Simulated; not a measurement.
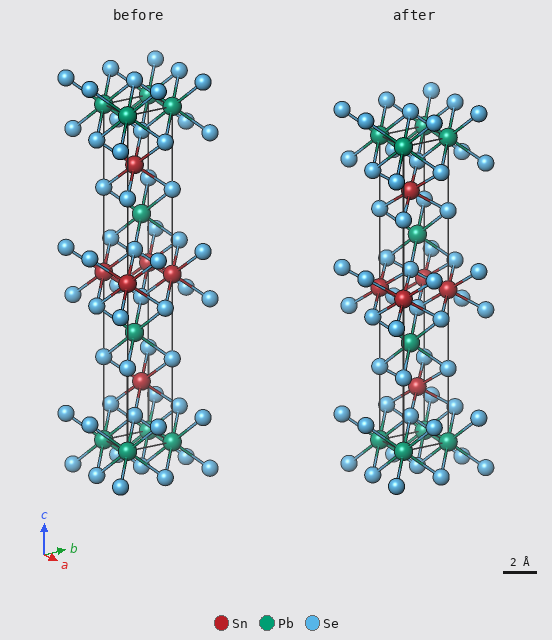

Left: a symmetric starting cell of SnPbSe2. Right: the same structure after one change, at the same scale. Style: ball-and-stick. Shown: the conventional cell (3 times the calculation's cell), slightly off an axis. Lengths and directions refer to the drawn axes.

Level of theory: DFT PBEsol, scalar-relativistic, plane waves, PAW. Settings: plane-wave cutoff 420 eV; k-point mesh 12 × 12 × 12; occupations gaussian; smearing width 0.1 eV; no spin polarisation.

Q: Which change leads from the left to the right?

A: The cell is strained by −9.2 % along c and −0.2 % across it (volume −9.7 %) and the Se atoms are displaced by 0.13 Å relative to the cell. No relaxation follows. The starting cell wasn't computed here and needn't be at equilibrium, so pressure and forces aren't due to the change alone.

Q: And its effect?

A: The pressure is 3.9 GPa (not all of it need come from the change, since the unchanged cell can be under pressure at this level too). The principal stresses (compression positive) are 5.2 GPa along c and 3.2 GPa across it. The largest forces, 0.8 eV/Å, act on 2 Se atoms of the calculation's cell. The forces point straight back along the displacements (cosine −1.00). Among the bonded contacts that change: Se–Sn 3.020 → 2.863 Å, Pb–Se 3.082 → 3.054 Å. The space group stays R-3m (No. 166).

Cost: the PBEsol single point behind this (4 atoms in its input) took 48 s (wall time) on one thread (processor not recorded). The program was a development build.
